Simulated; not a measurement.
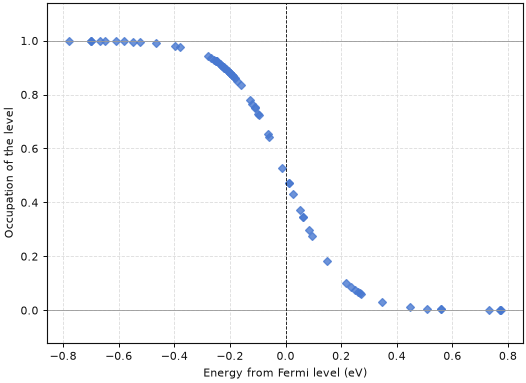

Occupations of the one-electron levels of the k mesh against their energy, from a run on HoIr, space group Pm-3m, 2 atoms in the cell, with the program.

Q: Name the smearing function and its width.

A: Fermi-Dirac smearing with a width of 0.1 eV. The occupations stay between 0 and 1 and have long exponential tails; the slope at the Fermi level is 1/(4 × width).

Time and hardware: the run behind this (2 atoms in its input) needed 16 s (wall time) on one thread of Intel Xeon Platinum 8488C (Sapphire Rapids). The host was shared, and the program was a development build.
